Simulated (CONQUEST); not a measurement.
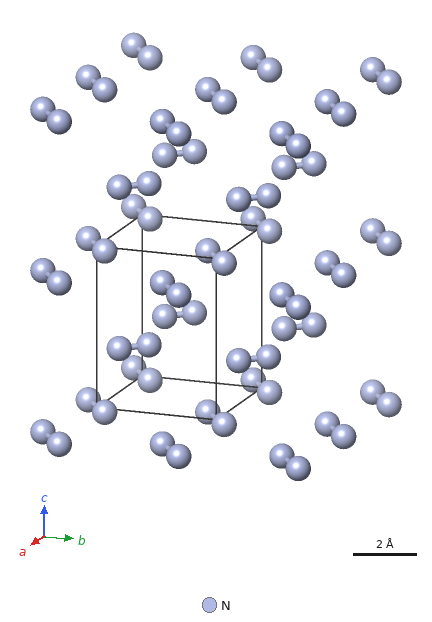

*The structure as given in the input (ball-and-stick view of the cell of the calculation, repeated 2 × 2 × 2, seen slightly off an axis).*

# N: density-of-states run

The run: density-of-states run of N (4 atoms in the cell). Method and program: Kohn-Sham DFT of a periodic cell, PBEsol, PseudoDojo NC PBEsol, no spin polarisation (CONQUEST 1.3).

The structure derives from a Materials Project entry.

### Input
```
IO.Title N
IO.Coordinates coords.dat
IO.FractionalAtomicCoords F
IO.Iprint 2
IO.Iprint_init 1
General.NumberOfSpecies 1
General.PseudopotentialType hamann
AtomMove.TypeOfRun static
AtomMove.FullStress T
Grid.GridCutoff 200
DM.SolutionMethod diagon
Diag.MPMesh T
Diag.GammaCentred T
Diag.MPMeshX 4
Diag.MPMeshY 4
Diag.MPMeshZ 3
Diag.kT 0.00367493
minE.SCTolerance 1e-6
SC.MaxIters 100
IO.AtomChargeOutput T
SC.LateStageReset 10
IO.writeDOS T
IO.write_proj_DOS T
IO.DumpChargeDensity T
IO.DumpTotPot T
%block ChemicalSpeciesLabel
1 14.010 N
%endblock
```

Command:
```bash
Conquest, then PostProcessCQ with the Process lines added to Conquest_input
```

### What the program printed
```
Simulation cell dimensions:     7.7178 a0 x     7.7178 a0 x    10.1023 a0

      Atomic coordinates (a0)
         Atom         X         Y         Z  Species
            1    4.3914    3.1130    5.1542        1
            2    0.7668    0.7945   10.0885        1
            3    3.3312    4.6276    5.2577        1
            4    6.9059    6.8553    0.1949        1

         Monkhorst-Pack mesh:   4 x   4 x   3 gamma-centred
        This calculation includes non-local pseudopotentials,
         with a maximum core radius of      5.48397234

    Job title: N
    Job to be run: static calculation

    Ground state search:
      Support functions represented with PAO basis
      1:1 PAO to SF mapping
      Non-spin-polarised electrons
      Solving for the K matrix using diagonalisation
      Using Fermi-Dirac smearing

    Integration grid size:     60 x   60 x   72

    Integration grid spacing:  0.129 a0 x 0.129 a0 x 0.140 a0

    Number of species:  1
    --------------------------------------------------------
    |   #  mass (au)  Charge (e)  SF Rad (a0)  NSF  Label  |
    --------------------------------------------------------
    |   1     14.010       5.000        5.753   13  N      |
    --------------------------------------------------------
          SCF tolerance:                 0.00000100
          SCF iterations:               100

    LibXC version:  6. 2. 2
    Using the GGA functional Perdew, Burke & Ernzerhof SOL
    Using the GGA functional Perdew, Burke & Ernzerhof SOL

           radial cut-off to be used is taken to be max PAO cut-off radius for this species:    5.483972

           greatest ang. mom. for making density from PAOs:  2
    Minimum blocs/proc is     4050. Maximum blocs/proc is     4050
    set_atom_dens: In set_atomic_density, electrons :      20.000000000000
 matrix_size & matrix_size_padH =           52          52

    Screened ion int: energy:     -30.184718718433 Ha

    new_SC_potl: Starting.  Tolerance:  0.10000E-05

    PulayMixSC: Starting Pulay mixing, A_up =  0.500 A_dn =  0.500
    PulayMixSC: Spin non-polarised calculation.
          Harris-Foulkes Energy            :       -41.240616624397347 Ha
          (TS=0 as O(N) or entropic contribution is negligible)
          DFT Total Energy                 :       -41.174932499620411 Ha
          Total number of electrons        :        19.999999999999634
    PulayMixSC: Pulay iteration     1 residual:              0.10340E-01
          Harris-Foulkes Energy            :       -41.199188807636034 Ha
          (TS=0 as O(N) or entropic contribution is negligible)
          DFT Total Energy                 :       -41.193535728600899 Ha
          Total number of electrons        :        20.000004596430607
    PulayMixSC: Pulay iteration     2 residual:              0.42108E-02
          Harris-Foulkes Energy            :       -41.194626565654659 Ha
          (TS=0 as O(N) or entropic contribution is negligible)
          DFT Total Energy                 :       -41.194352367345942 Ha
          Total number of electrons        :        20.000008549832003
    PulayMixSC: Pulay iteration     3 residual:              0.84726E-03
          Harris-Foulkes Energy            :       -41.194416003127472 Ha
          (TS=0 as O(N) or entropic contribution is negligible)
          DFT Total Energy                 :       -41.194412485945506 Ha
          Total number of electrons        :        20.000009759211078
    PulayMixSC: Pulay iteration     4 residual:              0.52732E-04
          Harris-Foulkes Energy            :       -41.194415666317113 Ha
          (TS=0 as O(N) or entropic contribution is negligible)
          DFT Total Energy                 :       -41.194409774100492 Ha
          Total number of electrons        :        20.000009822482784
    PulayMixSC: Pulay iteration     5 residual:              0.56360E-04
          Harris-Foulkes Energy            :       -41.194414626478313 Ha
          (TS=0 as O(N) or entropic contribution is negligible)
          DFT Total Energy                 :       -41.194414452074398 Ha
          Total number of electrons        :        20.000009851614813
    PulayMixSC: Pulay iteration     6 residual:              0.11659E-04
          Harris-Foulkes Energy            :       -41.194414524868940 Ha
          (TS=0 as O(N) or entropic contribution is negligible)
          DFT Total Energy                 :       -41.194414523697574 Ha
          Total number of electrons        :        20.000009858933819
    PulayMixSC: Pulay iteration     7 residual:              0.26142E-05
          Harris-Foulkes Energy            :       -41.194414524348517 Ha
          (TS=0 as O(N) or entropic contribution is negligible)
          DFT Total Energy                 :       -41.194414523957477 Ha
          Total number of electrons        :        20.000009865669991
    PulayMixSC: Pulay iteration     8 residual:              0.79798E-06
    PulayMixSC: Reached SCF tolerance of  0.79798E-06 after      8 iterations
      | Number of electrons      =        20.000010
      |* band energy as 2Tr[K.H] =       -11.270575302562920 Ha
      |  screened ion-ion energy =       -30.184718718433299 Ha
      |  Ha correction           =        -1.010475063387774 Ha
      |  XC correction           =         1.271353423442696 Ha
      |* Harris-Foulkes energy   =       -41.194414524348517 Ha
      |* DFT total energy        =       -41.194414523957477 Ha
      |  estimated accuracy      =        -0.000000000391040 Ha
    get_E_and_F: Change in energy during last step of electronic optimisation:  0.52042E-09

    BIBLIOGRAPHY: Please consider citing the following references in the conquest.bib file

    CONQUEST:         Bowler2002pt, Miyazaki2004, Nakata2020
    Basis:            Bowler2019
    DM:               Bowler:2006xr
    Pseudopotentials: Hamann2013, Bowler2019
    XC references from LibXC:
```

### File coords.dat
```
    7.7177585993     0.0000000000     0.0000000000
    0.0000000000     7.7177585993     0.0000000000
    0.0000000000     0.0000000000    10.1023119285
4
  4.3914046430   3.1130273909   5.1542399552 1 T T T
  0.7668210589   0.7945200945  10.0884717612 1 T T T
  3.3312470153   4.6276143627   5.2576775270 1 T T T
  6.9058581124   6.8552913581   0.1948634948 1 T T T
```

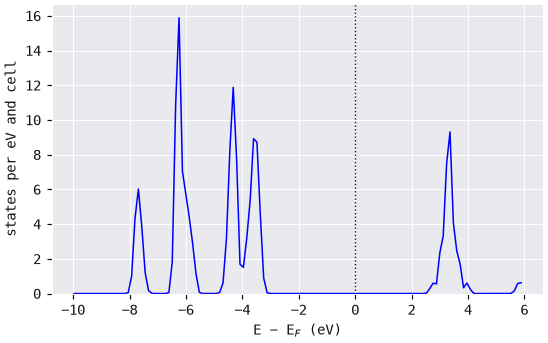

*Density of states from the levels on the mesh of the run, whose fine structure reflects that mesh, with energies from the Fermi level of the run.*

At the top of the window the curve may fall because the computed bands end.

### Key numbers

- outcome: converged
- space group (tolerance 0.01 Å): P1 (1)
- electrons treated: 20
- free energy: −1120.9571 eV
- Fermi energy of the self-consistent step: −6.729 eV
- gap on the k-point mesh: 6.03 eV
- hardware: 1 thread of Intel Xeon @ 2.50GHz (Skylake/Cascade Lake), 16 GiB of memory available, shared host
- wall time: 27 s
- peak memory: 0.56 GiB

### Remarks

Settings noted for this run: SC.LateStageReset set to 10.
